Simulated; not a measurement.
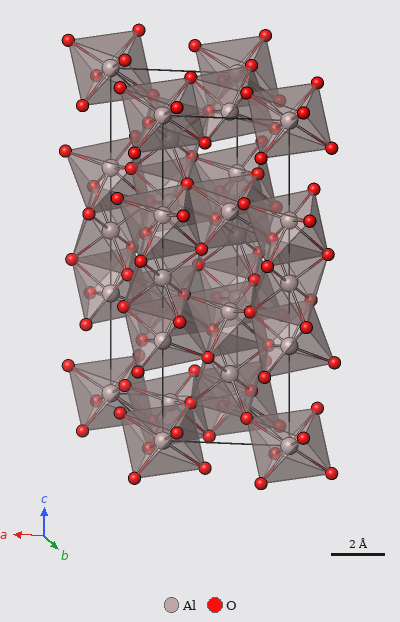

*The input geometry (polyhedral view of the cell 3 times as large as that of the calculation, set on its symmetry axes, seen at an oblique angle; polyhedra are completed across the faces of the cell).*

# Run report: Al2O3, geometry relaxation

Al2O3 (R-3, 10 atoms in the cell), computed with DFT PBE, scalar-relativistic, plane waves, PAW, no spin polarisation.

The structure derives from a Materials Project entry. It belongs to a series of runs on one base structure; here: structure listed in a database for this formula (R-3, No. 148).

## Log
```
Engine: dft, x86_64-unknown-linux-gnu
Pseudopotentials: kind: paw
Pseudopotential: Al, paw, valence charge 3, recommended cutoff 420 eV (normal), Al.paw
Pseudopotential: O, paw, valence charge 6, recommended cutoff 420 eV (normal), O.paw
Functional definition: PBE
  parameter kappa = 0.804
  parameter beta = 0.06672455060314922
  exchange = pbe_x(kappa = kappa, mu = beta*pi^2/3)
  correlation = pbe_c(beta = beta)
Crystal: 10 atoms, lattice volume = 92.132 Å³
Basis set: ecut = 420 eV, 1791 PW (Γ), exchange–correlation on 72×72×72 points (8 copies of the dense FFT grid, shifted against one another)
Bands: 34, of which v1, the nominal top of the filled ones, is band 24 counted from 1 (23 counted from 0)
Symmetry: 6 space group operations
Space group: R-3 (ITA 148), of the structure as read, at distance tolerance 4.5e-5 Å
k-points: 40 of 216
Non-local potential: Al, projectors of the file, l = 0: 2, l = 1: 2, l = 2: 1
Non-local potential: O, projectors of the file, l = 0: 2, l = 1: 2, l = 2: 1
PAW form: soft (Blöchl's): semilocal exchange-correlation on the pseudo side does not see the compensation charge
PAW one-centre angular grid: Al, 110 points (default); XC on 64 Gauss nodes
PAW one-centre angular grid: O, 110 points (default); XC on 64 Gauss nodes
Initial density: superposition of atomic densities (neutral atoms: chi_scale 0, normalization atom), corrected by the library's trained network
Initial wavefunctions: pseudopotential atomic-orbital guess
Functional: x = pbe(κ = 0.804, μ = 0.2195149727645171), c = pbe(β = 0.06672455060314922)
SCF iter   1: F=—  HF=-5568.966585 eV  |F-HF|=—  |Δ(HF+E_count)|=         —  Δρ=2.06e-3  dr2=2.20e-3  ethr=1.77e-3  ⟨swp⟩=7.5  Hψ=7168  notcnv=0  defer=2
preconditioner: auto → Resta (q_TF=auto, 2.447 Å⁻¹)  ε∞=3.5  [insulator: Δε(μ)=5.659 eV  Ē_g=17.002 eV  σ=0.020 eV  W_gap=1.00  n_scr=20 (ndim 8)  ℏωp=26.8 eV  f_vac=0.005  D(μ)=0.00/eV (n_scr^D=0)  ε∞_Penn≈3.5]
SCF iter   2: F=—  HF=-5568.967803 eV  |F-HF|=—  |Δ(HF+E_count)|=   1.22e-3  Δρ=1.10e-3  dr2=6.24e-4  ethr=4.58e-6  ⟨swp⟩=2.1  Hψ=2883  notcnv=0  defer=147
SCF iter   3: F=—  HF=-5568.968297 eV  |F-HF|=—  |Δ(HF+E_count)|=   4.94e-4  Δρ=1.52e-4  dr2=1.75e-5  ethr=1.30e-6  ⟨swp⟩=2.0  Hψ=2143  notcnv=0  defer=147
SCF iter   4: F=—  HF=-5568.968330 eV  |F-HF|=—  |Δ(HF+E_count)|=   3.31e-5  Δρ=5.60e-5  dr2=2.58e-6  ethr=3.65e-8  ⟨swp⟩=2.1  Hψ=1975  notcnv=0  defer=147
SCF iter   5: F=—  HF=-5568.968332 eV  |F-HF|=—  |Δ(HF+E_count)|=   1.67e-6  Δρ=2.95e-5  dr2=5.53e-7  ethr=5.38e-9  ⟨swp⟩=2.0  Hψ=1979  notcnv=0  defer=147
SCF iter   6: F=-5568.968332 eV  HF=-5568.968331 eV  |F-HF|=3.97e-8  |Δ(HF+E_count)|=   1.06e-7  Δρ=6.44e-6  dr2=3.07e-8  ethr=2.08e-10  ⟨swp⟩=9.8  Hψ=6999  notcnv=0
SCF 1 converged in 6 iterations: F = -5568.968332 eV  dr2 = 3.07e-8
  greatest PAW one-centre occupation: 0.859 electrons in one spin orbital (limit 2), on the O atom at site 9 (counted from 0), in its partial waves of l = 0
relax step   1: F+E_penalty+E_count = -5568.96833152 eV  Δ(F+E_penalty+E_count) = +0.000e0 eV  max|allowed force component| = 1.690e-2 eV/Å  Δτ_max = 0.0000 Å  P = +0.045 GPa  Ω = 92.132 Å³  (6 SCF iters, dr2 threshold 1.00e-7 eV, accepted)
Crystal: 10 atoms, lattice volume = 92.136 Å³
Initial density: handed on by an earlier stage of this run
Initial wavefunctions: those handed on with the density
iter 1 solved again at ethr=1.82e-9 eV; its pass at ethr=3.10e-3 eV (dr2=8.73e-7 eV) is discarded
SCF iter   1: F=—  HF=-5568.968300 eV  |F-HF|=—  |Δ(HF+E_count)|=         —  Δρ=3.94e-5  dr2=7.98e-7  ethr=1.82e-9  ⟨swp⟩=3.1  Hψ=6360  notcnv=0
preconditioner: auto → Resta (q_TF=auto, 2.447 Å⁻¹)  ε∞=3.5  [insulator: Δε(μ)=5.665 eV  Ē_g=17.003 eV  σ=0.020 eV  W_gap=1.00  n_scr=20 (ndim 8)  ℏωp=26.8 eV  f_vac=0.005  D(μ)=0.00/eV (n_scr^D=0)  ε∞_Penn≈3.5]
SCF iter   2: F=—  HF=-5568.968328 eV  |F-HF|=—  |Δ(HF+E_count)|=   2.77e-5  Δρ=2.03e-5  dr2=2.33e-7  ethr=1.66e-9  ⟨swp⟩=2.0  Hψ=2080  notcnv=0
SCF iter   3: F=-5568.968328 eV  HF=-5568.968328 eV  |F-HF|=1.16e-9  |Δ(HF+E_count)|=   5.18e-9  Δρ=2.74e-6  dr2=5.56e-9  ethr=3.72e-11  ⟨swp⟩=4.8  Hψ=6719  notcnv=0
SCF 2 converged in 3 iterations: F = -5568.968328 eV  dr2 = 5.56e-9
relax step   2: F+E_penalty+E_count = -5568.96832781 eV  Δ(F+E_penalty+E_count) = +3.702e-6 eV  max|allowed force component| = 1.478e-2 eV/Å  Δτ_max = 0.0004 Å  P = +0.027 GPa  Ω = 92.136 Å³  energy of the carried Pulay correction = -2.115e-5 eV  (3 SCF iters, dr2 threshold 1.79e-8 eV, accepted)
Crystal: 10 atoms, lattice volume = 92.141 Å³
iter 1 solved again at ethr=8.26e-9 eV; its pass at ethr=3.10e-3 eV (dr2=3.97e-6 eV) is discarded
SCF iter   1: F=—  HF=-5568.968294 eV  |F-HF|=—  |Δ(HF+E_count)|=         —  Δρ=5.95e-5  dr2=4.08e-6  ethr=8.26e-9  ⟨swp⟩=2.3  Hψ=5707  notcnv=0
preconditioner: auto → Resta (q_TF=auto, 2.447 Å⁻¹)  ε∞=3.5  [insulator: Δε(μ)=5.663 eV  Ē_g=17.001 eV  σ=0.020 eV  W_gap=1.00  n_scr=20 (ndim 8)  ℏωp=26.8 eV  f_vac=0.005  D(μ)=0.00/eV (n_scr^D=0)  ε∞_Penn≈3.5]
SCF iter   2: F=—  HF=-5568.968321 eV  |F-HF|=—  |Δ(HF+E_count)|=   2.65e-5  Δρ=2.84e-5  dr2=9.48e-7  ethr=8.26e-9  ⟨swp⟩=2.0  Hψ=2080  notcnv=0
SCF iter   3: F=—  HF=-5568.968321 eV  |F-HF|=—  |Δ(HF+E_count)|=   2.50e-7  Δρ=6.32e-6  dr2=2.27e-8  ethr=1.97e-9  ⟨swp⟩=2.0  Hψ=2080  notcnv=0
SCF iter   4: F=-5568.968321 eV  HF=-5568.968321 eV  |F-HF|=1.84e-9  |Δ(HF+E_count)|=  2.66e-10  Δρ=2.01e-6  dr2=2.18e-9  ethr=2.85e-11  ⟨swp⟩=5.8  Hψ=5171  notcnv=0
SCF 3 converged in 4 iterations: F = -5568.968321 eV  dr2 = 2.18e-9
relax step   3: F+E_penalty+E_count = -5568.96832061 eV  Δ(F+E_penalty+E_count) = +7.207e-6 eV  max|allowed force component| = 7.944e-3 eV/Å  Δτ_max = 0.0007 Å  P = -0.002 GPa  Ω = 92.141 Å³  energy of the carried Pulay correction = -4.753e-5 eV  (4 SCF iters, dr2 threshold 1.37e-8 eV, accepted)
Initial wavefunctions: pseudopotential atomic-orbital guess (no wavefunctions were taken with the density)
iter 1 solved again at ethr=6.02e-8 eV; its pass at ethr=3.10e-3 eV (dr2=2.89e-5 eV) is discarded
SCF iter   1: F=—  HF=-5568.968392 eV  |F-HF|=—  |Δ(HF+E_count)|=         —  Δρ=4.61e-6  dr2=3.94e-9  ethr=6.02e-8  ⟨swp⟩=3.8  Hψ=11433  notcnv=0
eigensolver tolerance schedule: the retry pair's looser diagonalisation over-reported the residual by 7333.59 of it (diagonalisation noise at 0.17 of the residual, at the tolerance the schedule requests for it); recorded, not acted on — ethr = c·dr2/N_el stays at c = 1.0e-1
SCF iter   2: F=—  HF=-5568.968417 eV  |F-HF|=—  |Δ(HF+E_count)|=   2.56e-5  Δρ=2.29e-6  dr2=1.20e-9  ethr=8.21e-12  ⟨swp⟩=3.0  Hψ=3072  notcnv=0
SCF iter   3: F=—  HF=-5568.968417 eV  |F-HF|=—  |Δ(HF+E_count)|=   3.40e-9  Δρ=4.33e-7  dr2=1.08e-10  ethr=2.50e-12  ⟨swp⟩=2.0  Hψ=2151  notcnv=0
SCF iter   4: F=-5568.968417 eV  HF=-5568.968417 eV  |F-HF|=1.82e-12  |Δ(HF+E_count)|=  1.78e-10  Δρ=2.05e-7  dr2=2.96e-11  ethr=1.00e-12  ⟨swp⟩=5.7  Hψ=4849  notcnv=0
SCF 4 converged in 4 iterations: F = -5568.968417 eV  dr2 = 2.96e-11
relax step   4: F+E_penalty+E_count = -5568.96841709 eV  Δ(F+E_penalty+E_count) = -9.648e-5 eV  max|allowed force component| = 7.960e-3 eV/Å  Δτ_max = 0.0000 Å  P = -0.001 GPa  Ω = 92.141 Å³  stress off target by 3.10e-2 GPa  SCF on the basis re-selected at this cell (its energy is not comparable with the rows above)  (4 SCF iters)
```

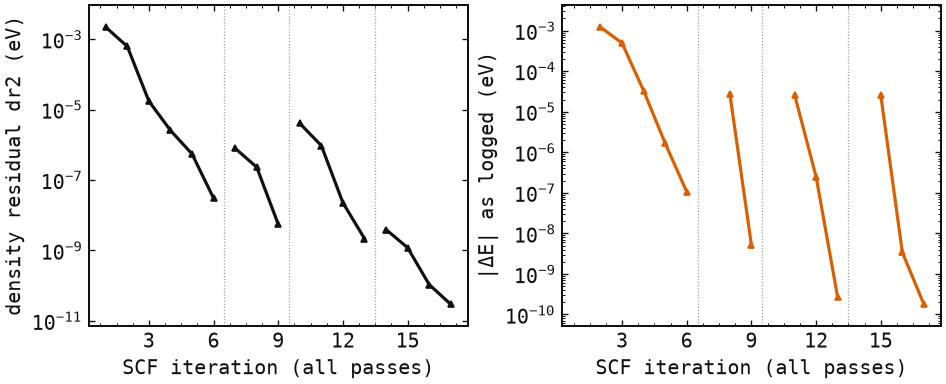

*Convergence of the self-consistent field: density residual dr2 and size of the energy change against the SCF iteration. The dotted lines part the SCF passes of the relaxation: geometry steps, rejected trials and re-solves on a re-selected basis.*

The passes take 6, 3, 4 and 4 iterations.

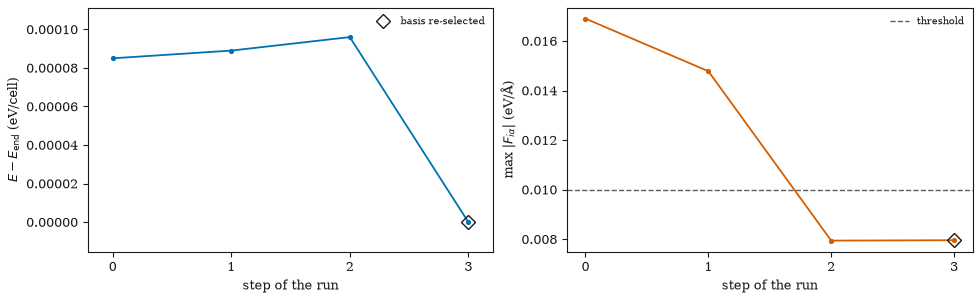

*Progress of the relaxation, step by step (the first geometry is step 0 here and step 1 in the log).*

No atom moves by more than 0.005 Å relative to the cell. The space group stays R-3 (No. 148). Over 2 geometry steps the energy rises by next to nothing (0.0 meV per cell of the calculation). Largest force component: 0.017 eV/Å at the start, 0.008 eV/Å at the end. The pressure goes from 0.04 to 0.00 GPa. A last SCF at the same geometry on a re-selected plane-wave basis shifts the energy by −0.1 meV per cell of the calculation.

```
basis re-selected at this cell: Δ(F+E_penalty+E_count) = -9.648e-5 eV, ΔP = +0.001 GPa vs the last step (what re-selecting the basis moved, of the pressure what is left beyond the Pulay correction that the steps carried, after the strain that the cell walked since its last selection, with what the two solves' SCF thresholds leave and, on support functions, any second-order correction that the steps lacked; it is no measure of the basis error at this ecutwfc). This SCF's stress stands 3.10e-2 GPa from its target on what of the cell is left free (relax.cell.stress_tol is 5.00e-2 GPa) and its largest allowed force component is 7.96e-3 eV/Å (relax.f_tol is 1.00e-2 eV/Å): within both
SCF converged after 4 iterations
Free energy (F): -5568.968417 eV
Harris-Foulkes:  -5568.968417 eV  (|F-HF|=1.82e-12)
Internal energy: -5568.968417 eV  (E = F + TS)
E sigma→0 (E₀):  -5568.968417 eV
Fermi energy:    9.395748 eV
--- Per-component energies (eV) ---
  E_band       = 17.913131
  E_kinetic    = 1177.449241
  E_local      = -2177.974655  (includes V_loc(G=0)·N_el)
  E_nonlocal   = 323.332195
  E_hartree    = 811.180528
  E_xc         = -612.145500
  E_vxc        = -695.101007  (∫ρ·V_xc dr)
  E_paw        = -2820.636744  (= ΣΔE_a)
  E_vpaw       = -232.168641  (= ΣTr[D̂ρ^β])
  E_aug_tail   = 0.015187  (compensation charges beyond the density's cutoff)
  E_ewald      = -2270.188670
  E_smearing   = -0.000000  (= −TS)
  E_closure    = 0.000000  (closes the sum)
  Σ components = -5568.968417   (vs F -5568.968417, Δ=0.00e0)
--- Forces (eV/Å), atoms counted from 1 ---
  atom   1  Al     0.00000000     0.00000000     0.00000000
  atom   2  Al     0.00000000     0.00000000     0.00000000
  atom   3  Al    -0.00000000    -0.00000000    -0.00795978
  atom   4  Al     0.00000000     0.00000000     0.00795978
  atom   5  O      0.00045210     0.00010459    -0.00095216
  atom   6  O      0.00031663    -0.00033924     0.00095216
  atom   7  O      0.00013548     0.00044382     0.00095216
  atom   8  O     -0.00013548    -0.00044382    -0.00095216
  atom   9  O     -0.00031663     0.00033924    -0.00095216
  atom  10  O     -0.00045210    -0.00010459     0.00095216
  max |Σ_I F_I| component: 1.79e-18 eV/Å
--- Stress (GPa, compression-positive) ---
       -0.016725       0.000010       0.000000
       -0.000010      -0.016725       0.000000
        0.000000       0.000000       0.030996
  P = ⅓ Tr σ = -0.0008 GPa (-0.008 kbar)
--- Band table (eV; the first three rows and the last of 40) ---
  k-point 0: bands = ["-12.3873", "-10.1494", "-9.8203", "-9.8203", "-9.8061", "-9.8061", "0.1089", "1.1992", "1.6571", "1.6571", "1.9317", "2.2607", "2.2607", "3.5592", "3.8622", "5.2218", "5.2218", "5.6026", "5.6026", "5.8317", "5.8317", "6.5048", "6.5489", "6.5489", "12.2272", "15.3486", "17.0910", "17.9473", "17.9473", "18.1611", "18.5443", "19.1076", "19.1076", "19.2296"]
  k-point 1: bands = ["-12.2569", "-10.2109", "-10.0206", "-9.9745", "-9.7293", "-9.6875", "0.1910", "1.0364", "1.4298", "1.6108", "2.1031", "2.5734", "2.6772", "3.9017", "4.2718", "4.8360", "5.0223", "5.4399", "5.5430", "5.6391", "5.7076", "6.2436", "6.5011", "6.5360", "12.8408", "15.7606", "16.5818", "17.4683", "17.8080", "17.9611", "18.5461", "18.8930", "19.2764", "19.6754"]
  k-point 2: bands = ["-11.8912", "-10.6728", "-10.1086", "-10.0002", "-9.7303", "-9.6570", "0.3784", "0.7199", "1.5976", "1.8051", "2.1378", "3.0828", "3.5304", "4.1512", "4.2425", "4.3851", "4.8927", "4.9444", "5.3176", "5.5402", "5.7172", "5.9701", "6.3953", "6.4332", "14.1221", "15.9823", "16.2468", "16.5475", "17.4136", "17.8365", "18.3518", "18.6555", "19.0177", "19.4164"]
  k-point 39: bands = ["-12.0117", "-10.7421", "-9.8947", "-9.8947", "-9.7465", "-9.7465", "0.6864", "1.4020", "2.2028", "2.2028", "2.3460", "2.3460", "2.7833", "3.5487", "3.6810", "4.6214", "4.6973", "4.6973", "5.2281", "5.2281", "5.7994", "5.7994", "6.5043", "6.5043", "14.4451", "14.7002", "16.7307", "17.9537", "18.5141", "18.7009", "18.7295", "18.7295", "19.1251", "19.1251"]
--- Relaxed structure (3 steps of the walk, 3 accepted, 1 SCFs on fresh bases) ---
  F+E_penalty+E_count = -5568.96841709 eV   max|allowed force component| = 7.960e-3 eV/Å   (the final SCF, on the basis selected at the relaxed cell)
  cell:  # Å, volume = 92.1412 Å³
    - [2.4248373031403783, 1.3999804697091434, 4.523743210784847]
    - [-2.4248373031403783, 1.3999804697091434, 4.523743210784847]
    - [-7.60338688864537e-22, -2.7999609394182867, 4.523743210784847]
  atoms:
    - { symbol: Al, position: [-4.582583715598397e-23, -2.2818206390480737e-21, 5.305515254204107e-22] }
    - { symbol: Al, position: [0.4999999999999999, 0.4999999999999999, 0.4999999999999999] }
    - { symbol: Al, position: [0.3069389790120653, 0.3069389790120653, 0.3069389790120653] }
    - { symbol: Al, position: [0.6930610209879345, 0.6930610209879345, 0.6930610209879345] }
    - { symbol: O, position: [0.279563467912206, 0.8923697236171408, 0.6037150008420277] }
    - { symbol: O, position: [0.3962849991579722, 0.7204365320877941, 0.10763027638285905] }
    - { symbol: O, position: [0.1076302763828591, 0.3962849991579722, 0.720436532087794] }
    - { symbol: O, position: [0.8923697236171406, 0.6037150008420276, 0.2795634679122057] }
    - { symbol: O, position: [0.6037150008420278, 0.2795634679122058, 0.892369723617141] }
    - { symbol: O, position: [0.720436532087794, 0.10763027638285905, 0.3962849991579723] }
```

## Trajectory as extended XYZ (Å, eV, eV/Å), 4 frames, from step=1 to step=4
```
10
Lattice="2.4244 1.3997 4.5248 -2.4244 1.3997 4.5248 0.0000 -2.7995 4.5248" Properties=species:S:1:pos:R:3:forces:R:3 step=1 energy=-5568.96833 pressure_GPa=0.04
Al    0.0000    0.0000    0.0000    0.0000   0.0000   0.0000
Al    0.0000    0.0000    6.7872    0.0000   0.0000   0.0000
Al    0.0000    0.0000    4.1677    0.0000   0.0000  -0.0169
Al    0.0000    0.0000    9.4067    0.0000   0.0000   0.0169
O    -1.4854   -0.0496    8.0346   -0.0067  -0.0001   0.0007
O    -0.7857    1.2616    5.5399   -0.0034   0.0057  -0.0007
O    -0.6997   -1.3112    5.5399   -0.0033  -0.0058  -0.0007
O     0.6997    1.3112    8.0346    0.0033   0.0058   0.0007
O     0.7857   -1.2616    8.0346    0.0034  -0.0057   0.0007
O     1.4854    0.0496    5.5399    0.0067   0.0001  -0.0007
10
Lattice="2.4247 1.3999 4.5238 -2.4247 1.3999 4.5238 0.0000 -2.7999 4.5238" Properties=species:S:1:pos:R:3:forces:R:3 step=2 energy=-5568.96833 pressure_GPa=0.03
Al    0.0000    0.0000    0.0000    0.0000   0.0000   0.0000
Al    0.0000    0.0000    6.7858    0.0000   0.0000   0.0000
Al    0.0000    0.0000    4.1664    0.0000   0.0000  -0.0148
Al    0.0000    0.0000    9.4052    0.0000   0.0000   0.0148
O    -1.4857   -0.0497    8.0329   -0.0038   0.0001  -0.0022
O    -0.7859    1.2618    5.5386   -0.0018   0.0033   0.0022
O    -0.6998   -1.3115    5.5386   -0.0019  -0.0032   0.0022
O     0.6998    1.3115    8.0329    0.0019   0.0032  -0.0022
O     0.7859   -1.2618    8.0329    0.0018  -0.0033  -0.0022
O     1.4857    0.0497    5.5386    0.0038  -0.0001   0.0022
10
Lattice="2.4248 1.4000 4.5237 -2.4248 1.4000 4.5237 0.0000 -2.8000 4.5237" Properties=species:S:1:pos:R:3:forces:R:3 step=3 energy=-5568.96832 pressure_GPa=-0.00
Al    0.0000    0.0000    0.0000    0.0000   0.0000   0.0000
Al    0.0000    0.0000    6.7856    0.0000   0.0000   0.0000
Al    0.0000    0.0000    4.1655    0.0000   0.0000  -0.0079
Al    0.0000    0.0000    9.4057    0.0000   0.0000   0.0079
O    -1.4860   -0.0497    8.0326    0.0005   0.0001  -0.0009
O    -0.7860    1.2620    5.5387    0.0003  -0.0003   0.0009
O    -0.6999   -1.3117    5.5387    0.0001   0.0005   0.0009
O     0.6999    1.3117    8.0326   -0.0001  -0.0005  -0.0009
O     0.7860   -1.2620    8.0326   -0.0003   0.0003  -0.0009
O     1.4860    0.0497    5.5387   -0.0005  -0.0001   0.0009
10
Lattice="2.4248 1.4000 4.5237 -2.4248 1.4000 4.5237 0.0000 -2.8000 4.5237" Properties=species:S:1:pos:R:3:forces:R:3 step=4 energy=-5568.96842 pressure_GPa=-0.00
Al    0.0000    0.0000    0.0000    0.0000   0.0000   0.0000
Al    0.0000    0.0000    6.7856    0.0000   0.0000   0.0000
Al    0.0000    0.0000    4.1655    0.0000   0.0000  -0.0080
Al    0.0000    0.0000    9.4057    0.0000   0.0000   0.0080
O    -1.4860   -0.0497    8.0326    0.0005   0.0001  -0.0010
O    -0.7860    1.2620    5.5387    0.0003  -0.0003   0.0010
O    -0.6999   -1.3117    5.5387    0.0001   0.0004   0.0010
O     0.6999    1.3117    8.0326   -0.0001  -0.0004  -0.0010
O     0.7860   -1.2620    8.0326   -0.0003   0.0003  -0.0010
O     1.4860    0.0497    5.5387   -0.0005  -0.0001   0.0010
```

This output came from the following input.

## The input
```yaml
crystal:
  lattice:
    - [2.4244290988, 1.3997447928, 4.5248117191]
    - [-2.4244290988, 1.3997447928, 4.5248117191]
    - [0.0, -2.7994895856, 4.5248117191]
  atoms:
    - { symbol: Al, position: [0.0, 0.0, 0.0] }
    - { symbol: Al, position: [0.5, 0.5, 0.5] }
    - { symbol: Al, position: [0.3070250054, 0.3070250054, 0.3070250054] }
    - { symbol: Al, position: [0.6929749946, 0.6929749946, 0.6929749946] }
    - { symbol: O, position: [0.2796353967, 0.8923277034, 0.6037089521] }
    - { symbol: O, position: [0.3962910479, 0.7203646033, 0.1076722966] }
    - { symbol: O, position: [0.1076722966, 0.3962910479, 0.7203646033] }
    - { symbol: O, position: [0.8923277034, 0.6037089521, 0.2796353967] }
    - { symbol: O, position: [0.6037089521, 0.2796353967, 0.8923277034] }
    - { symbol: O, position: [0.7203646033, 0.1076722966, 0.3962910479] }
basis:
  ecutwfc: 420
kpoints:
  mp_grid: { grid: [6, 6, 6] }
hamiltonian:
  xc: pbe
scf:
  occupations: { method: gaussian, width: 0.02 }
output:
  forces: true
  stress: true
  eigenvalues: true
relax:
  adjacent_minimum: "off"
  f_tol: 0.01
  max_steps: 80
  cell: { stress_tol: 0.05 }
```

Launched with:
```bash
dft run input.yaml --threads 1 --pin off --max-ram 2560MiB --backend cpu --events-out ev --progress --plain --runs-dir out
```

## Results in brief

| quantity | value |
| --- | --- |
| outcome | converged |
| space group (tolerance 0.01 Å) | R-3 (148) |
| electrons treated | 48 |
| free energy | −5568.9684 eV |
| Fermi energy | 9.396 eV |
| gap on the k-point mesh | 5.66 eV |
| pressure | 0.00 GPa |
| final volume | 92.14 Å³ |
| largest force (length of the vector) at the end | 0.008 eV/Å |
| final cell | a = 5.320 Å, b = 5.320 Å, c = 5.320 Å, α = 54.23°, β = 54.23°, γ = 54.23° |
| hardware | 1 thread of Intel Xeon (Granite Rapids), 192 GiB of memory available, shared host |
| wall time | 14 s |
| peak memory | 0.43 GiB |
